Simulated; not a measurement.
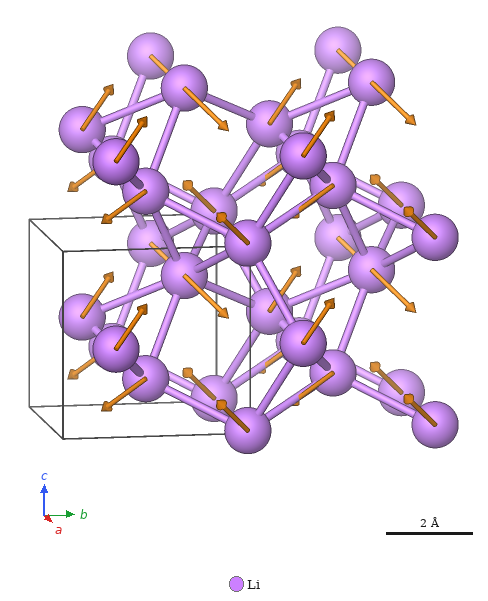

A symmetric starting cell of Li. The orange arrows show how the atoms are displaced (without the part that the change of the cell carries along), magnified 50 times. Besides, all lengths are scaled by +4.5 % (volume +14.2 %). The picture is a ball-and-stick view of the cell of the calculation, repeated 2 × 2 × 2 with one cell outlined, seen slightly off an axis.

Theory: DFT r2SCAN, scalar-relativistic, plane waves, PAW. Settings: plane-wave cutoff 500 eV; k-point mesh 10 × 10 × 10; occupations gaussian; smearing width 0.1 eV; no spin polarisation.

### How are the atoms displaced, and what does the calculation give?

Atoms are displaced by 0.03 Å relative to the cell. No relaxation follows. The starting cell wasn't computed here and needn't be at equilibrium, so the pressure needn't be due to the change alone. Some distances before and after: Li–Li 2.728 → 2.852 Å. The space group stays P2_13 (No. 198). The pressure is −0.7 GPa (not all of it need come from the change, since the unchanged cell can be under pressure at this level too). The largest forces, 0.043 eV/Å, act on 4 Li atoms of the calculation's cell.

Timing: the r2SCAN single point behind this (4 atoms in its input) took 5 s on one thread (processor not recorded). The program was a development build.
